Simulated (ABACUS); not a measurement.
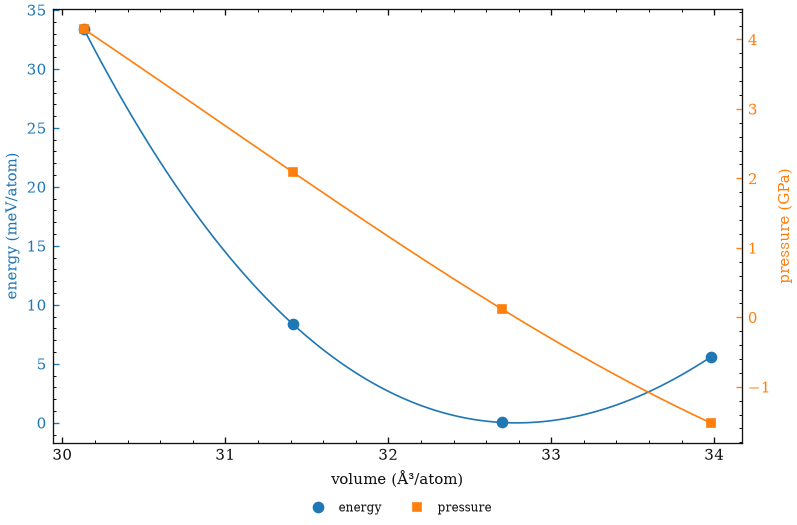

Plotted: energy and pressure against volume for TePb, space group Pm-3m (No. 221).

Cell as given: a = 4.002 Å, b = 4.002 Å, c = 4.002 Å, α = 90.00°, β = 90.00°, γ = 90.00°; 2 atoms.

How it was computed, with ABACUS 3.10.1: DFT in plane waves or numerical atomic orbitals with pseudopotentials, spinors without magnetism; energies at scaled volumes of the given cell, shape and fractions fixed, counted from the fit's minimum, third-order Birch-Murnaghan fit. Level: PBE, spin-orbit coupling, no spin polarisation.

```tsv
setting	value
k mesh	4×4×4
occupations	Fermi–Dirac
smearing width	0.05 eV
potentials	PseudoDojo NC FR 0.4 PBE stringent
wave cutoff	1401 eV
density cutoff	5606 eV
program settings	basis DZP
```

The numbers behind the figure:

```
volume (Å³/atom)  energy (meV/atom)  pressure (GPa)
           30.13              33.37            4.15
           31.41               8.37            2.09
           32.70               0.03            0.12
           33.98               5.58           -1.52
```

Keep in mind: home made orbitals.

Timing: 4 of the runs behind this (PBE equation of state with spin-orbit coupling; inputs of 2 atoms) took 12 to 15 s of wall time each, on 4 MPI ranks of AMD EPYC 9R14 (Zen 4). The hosts were shared, so the times are rough.
